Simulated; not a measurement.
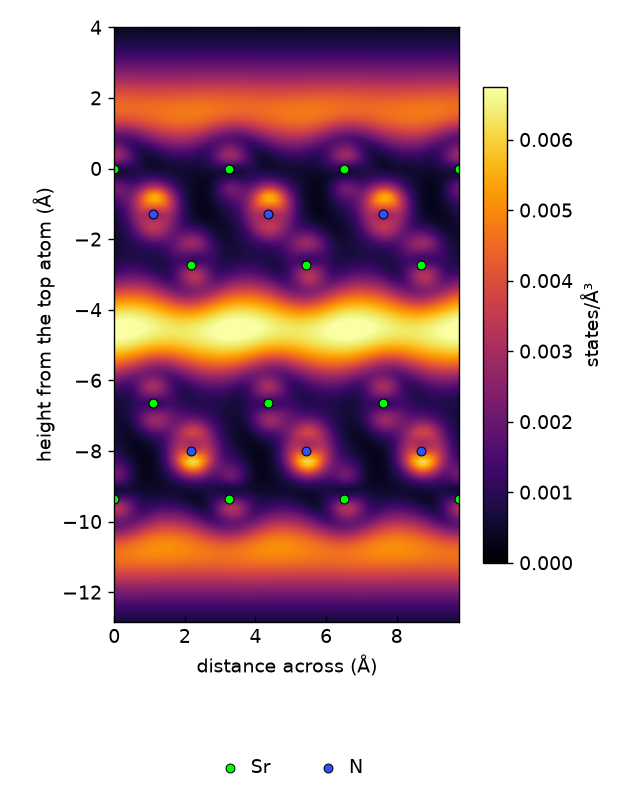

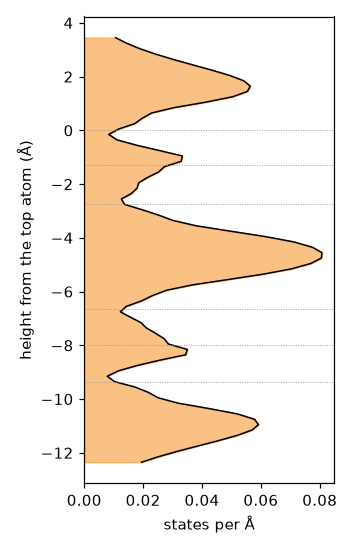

Density of all states between −0.50 and −0.25 eV (zero: the Fermi level) of Sr2N(001) (R-3m bulk, 6 atomic planes (those closer than 0.6 Å count as one), 9 Å, Sr-terminated): side view, averaged along the second cell vector, and the full density summed over planes, the part near the nuclei included (dotted lines mark the atomic planes).

The first picture shows the smooth PAW orbitals' density alone; the shares below count all of it.

Method: DFT PBEsol+D3(BJ), scalar-relativistic, plane waves, PAW. Cutoff 420 eV, 27 × 27 k-points, Gaussian smearing 0.05 eV, dipole correction. The slab is a cut without reconstruction beyond its cell, at the source's lattice constants, with its lower half held fixed and the rest relaxed. No spin polarisation. The run warns that the functional's potential is rough in the thin density of the vacuum, where the tip is; weak contrasts and barriers may feel it.

Input file:

```yaml
crystal:
  lattice:
    - [3.76219966, 0.0, 0.0]
    - [-1.88109983, 3.25816048, 0.0]
    - [0.0, 0.0, 29.2499306002]
  atoms:
    - { symbol: Sr, position: [0.0, 0.0, 0.341881153] }
    - { symbol: "N", position: [0.6666666667, 0.3333333333, 0.3883814485] }
    - { symbol: Sr, position: [0.3333333333, 0.6666666666, 0.4348817346] }
    - { symbol: Sr, position: [0.6666666667, 0.3333333333, 0.5683947541] }
    - { symbol: "N", position: [0.3333333333, 0.6666666666, 0.6174048216] }
    - { symbol: Sr, position: [0.0, 0.0, 0.6616004021] }
basis:
  ecutwfc: 420
  fft_grid_basis: typed
kpoints:
  mp_grid: { grid: [27, 27, 1] }
hamiltonian:
  xc: pbesol
  dispersion: d3bj
scf:
  occupations: { method: gaussian, width: 0.05 }
output:
  forces: true
  eigenvalues: true
  band_densities:
    - { e_range: [-2.0, -1.0] }
    - { e_range: [-1.0, -0.5] }
    - { e_range: [-0.5, -0.25] }
    - { e_range: [-0.25, 0.0] }
    - { e_range: [0.0, 0.25] }
    - { e_range: [0.25, 0.5] }
    - { e_range: [0.5, 1.0] }
    - { e_range: [1.0, 1.5] }
  band_residual_tolerance: 1.0e-05
  write_potential: true
  elf: true
  write_density: true
  volumetric_format: npy
efield:
  axis: 3
  dipole_correction: true
  ramp_width: 0.04
checkpoint:
  read: start.run
  write: ck
  compress: false
  write_wavefunctions: false
  write_every: 100000
```

Launched as:

```sh
dft run input.yaml --threads 4 --pin off --max-ram 5898MiB --backend cpu --events-out ev --progress --plain --runs-dir out
```

Run time of this step alone (it restarts from the relaxed density): 50 s on 4 threads of Arm Neoverse V1, on a shared host, peak memory 1.1 GiB.

**Where in the slab do these states sit?**

The window holds 0.55 states per cell. Shares by plane (space cut midway between planes), top to bottom: Sr 24 %, N 6 %, Sr 19 %, Sr 19 %, N 7 %, Sr 25 %; the outer planes' shares include the vacuum, and density in a gap between layers is shared out between the planes on either side. About 27 % lies outside the slab, over 1.5 Å beyond its outer planes.
